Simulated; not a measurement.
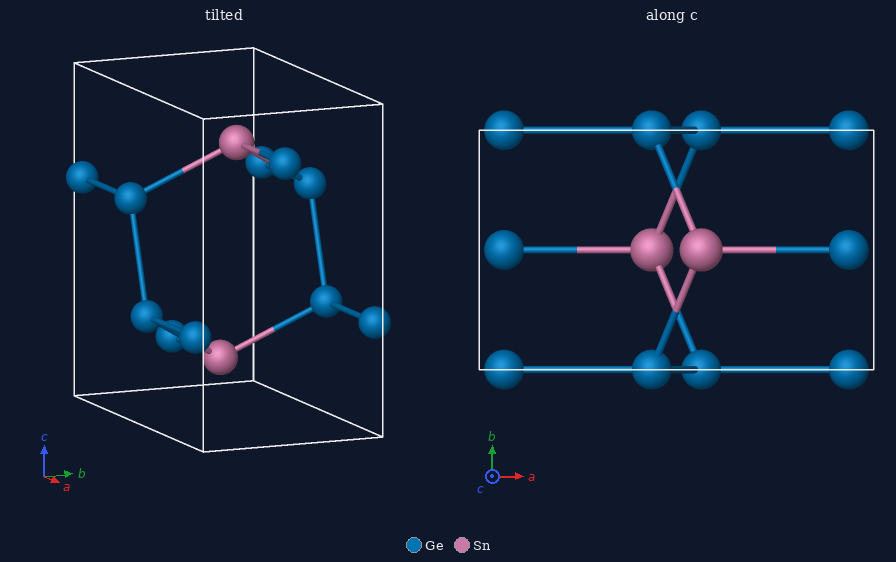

View slightly off an axis and along the c axis, drawn as a ball-and-stick model. The box is the conventional unit cell; atoms on or close to its faces, edges and corners are drawn wherever they repeat.

Caption:

The stoichiometry is SnGe3. Space group: P2/m (No. 10). Lattice: primitive monoclinic. The cell has 8 atoms, namely 2 Sn, 6 Ge. Each Sn has three Ge and one Sn in a tetrahedral arrangement. Ge takes three kinds of site: 2n with three Ge and one Sn in a tetrahedral arrangement; 2m with four Ge in a tetrahedral arrangement; 2m with two Sn and two Ge in a tetrahedral arrangement. The bonds build a three-dimensional framework.

The structure comes from a structure listed in the Materials Project, with elements exchanged, so it need not be a known form of the compound. Earlier steps of the study may have refined or changed the cell and positions. It was set up as input for a calculation with the program.

Time and hardware: the PBE cell relaxation behind this (8 atoms in its input) was stopped at its time limit after 8.2 min of wall time on one thread of AMD EPYC 7R43 (Zen 3), with a peak memory of 1.2 GiB. The host was shared, and the program was a development build.
